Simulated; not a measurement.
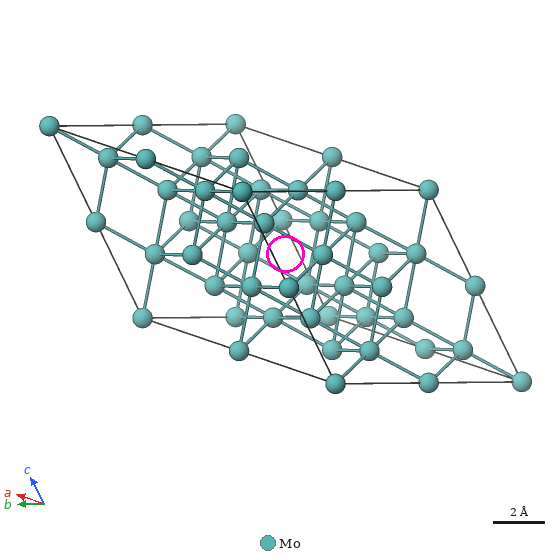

This ball-and-stick model is shown from a general direction. Atoms at the boundary of the supercell (the box) are drawn once for each face, edge or corner they touch. The host is Mo, in a cell of 32 sites, and the cell is neutral. A ring marks the defect's site.

What defect is present?

Answer. A molybdenum vacancy. Around the empty site lie 14 Mo at about 2.7 to 3.1 Å.

The atoms were relaxed in the host's cell with DFT PBEsol, scalar-relativistic, plane waves, PAW.

The PBEsol relaxation behind this (31 atoms in its input) took 1.8 min of wall time on 4 threads of AMD EPYC 7R43 (Zen 3), with a peak memory of 2.8 GiB. The machine was shared, and the program was a development build.
